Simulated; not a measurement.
The coordinates of a crystal:

```
CELL_PARAMETERS angstrom
2.90011 0.00000 0.00000
-1.45006 2.51157 0.00000
0.00000 0.00000 2.89746
ATOMIC_POSITIONS crystal
Ti 0.66667 0.33333 0.50000
O 0.00000 0.00000 0.00000
```

Q: Say what kind of structure these coordinates give.

A: The stoichiometry is TiO. It is primitive hexagonal, space group P-6m2 (No. 187). The structure is of the kind named tungsten carbide (WC) type. The cell comprises 1 formula unit: 1 Ti, 1 O.

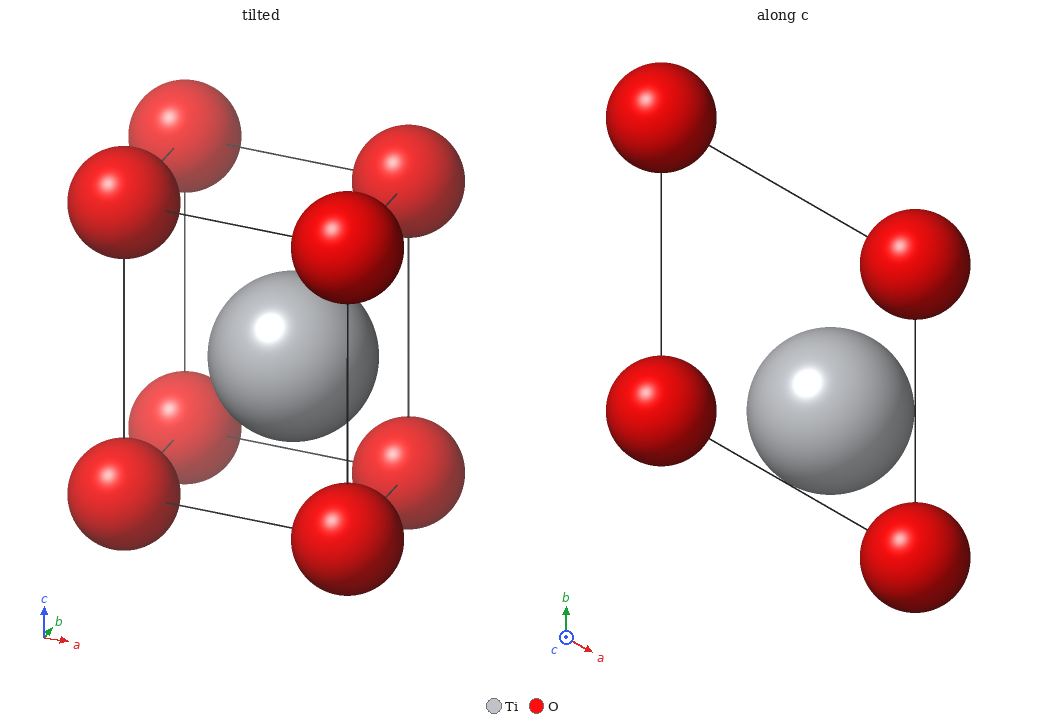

We look at a spheres-only model of the crystal slightly off an axis and along the c axis. The parallelepiped is the conventional unit cell. Colours: titanium light grey, oxygen red.

The structure was taken from a structure based on an entry of the Crystallography Open Database. It was relaxed at fixed volume with DFT r2SCAN, scalar-relativistic, plane waves, PAW.

At this level of theory the cell isn't at rest (stretched, at -20 GPa), so its distances can differ from those at equilibrium, the more so the softer the solid.

The r2SCAN fixed-volume relaxation behind this (2 atoms in its input) took 2.3 min of wall time on one thread of AMD EPYC (Zen 3), with a peak memory of 0.52 GiB. The host was shared with other jobs. The program was a development build.
